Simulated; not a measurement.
**Ti: geometry relaxation (part 3 of 3)**

Continued. System: Ti (slab, 16 atoms in the cell). Method: DFT PBE+D3(BJ), scalar-relativistic, plane waves, PAW, no spin polarisation; cutoff 420 eV, 6×6×1 k-mesh, Gaussian smearing of 0.1 eV. The structure derives from an entry of the Crystallography Open Database. The input holds or restrains some coordinates. It belongs to a series of runs on one base structure; here: clean slab, lower half held.

Geometry of the input (Å; fractional positions):
```
5.7103  0.0000  0.0000
-2.8551  4.9452  0.0000
0.0000  0.0000  23.9936
Ti 0.3333  0.1667  0.3543
Ti 0.3333  0.6667  0.3543
Ti 0.8333  0.1667  0.3543
Ti 0.8333  0.6667  0.3543
Ti 0.6667  0.3333  0.4514
Ti 0.6667  0.8333  0.4514
Ti 0.1667  0.3333  0.4514
Ti 0.1667  0.8333  0.4514
Ti -0.0000  0.5000  0.5486
Ti 0.0000  0.0000  0.5486
Ti 0.5000  0.5000  0.5486
Ti 0.5000  0.0000  0.5486
Ti 0.3333  0.6667  0.6457
Ti 0.3333  0.1667  0.6457
Ti 0.8333  0.6667  0.6457
Ti 0.8333  0.1667  0.6457
```

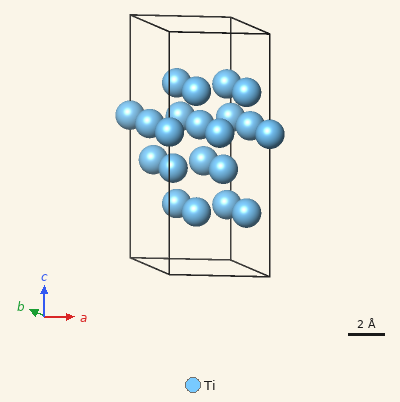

Figure 1. The geometry at step 4 of the log (spheres-only view of the cell of the calculation, with the vacuum cut short, seen slightly off an axis).

Trajectory as extended XYZ, continued:
```
16
Lattice="5.7103 0.0000 0.0000 -2.8551 4.9452 0.0000 0.0000 0.0000 23.9936" Properties=species:S:1:pos:R:3:forces:R:3 step=4 energy=-39994.48656
Ti    1.4276    0.8242    8.5000    0.0000   0.0000   0.3839
Ti    0.0000    3.2968    8.5000    0.0000   0.0000   0.3839
Ti    4.2827    0.8242    8.5000    0.0000   0.0000   0.3839
Ti    2.8551    3.2968    8.5000    0.0000   0.0000   0.3839
Ti    2.8551    1.6484   10.8312    0.0000   0.0000  -0.3956
Ti    1.4276    4.1210   10.8312    0.0000   0.0000  -0.3956
Ti    0.0000    1.6484   10.8312    0.0000   0.0000  -0.3956
Ti   -1.4276    4.1210   10.8312    0.0000   0.0000  -0.3956
Ti   -1.4276    2.4726   13.2034    0.0000   0.0000   0.0115
Ti    0.0000    0.0000   13.2034    0.0000   0.0000   0.0115
Ti    1.4276    2.4726   13.2034    0.0000   0.0000   0.0115
Ti    2.8551    0.0000   13.2034    0.0000   0.0000   0.0115
Ti    0.0000    3.2968   15.4245    0.0000   0.0000   0.0003
Ti    1.4276    0.8242   15.4245    0.0000   0.0000   0.0003
Ti    2.8551    3.2968   15.4245    0.0000   0.0000   0.0003
Ti    4.2827    0.8242   15.4245    0.0000   0.0000   0.0003
```

Summary:

```tsv
quantity	value
outcome	converged under the restraints of the input
electrons treated	192
free energy	−39994.4866 eV
work function, top face	4.60 eV
work function, bottom face	4.64 eV
Fermi energy	2.854 eV
gap on the k-point mesh	none (metallic)
final volume	677.55 Å³
work function (upper face)	4.60 eV
largest force (length of the vector) at the end, held atoms and coordinates included	0.396 eV/Å
hardware	2 threads of Intel Xeon (Granite Rapids), 32 GiB of memory available, shared host
wall time	65 s (CPU time 2.1 min)
peak memory	1.4 GiB
```

Remarks:

The program warns: the exchange-correlation potential is rough where the density is thin.
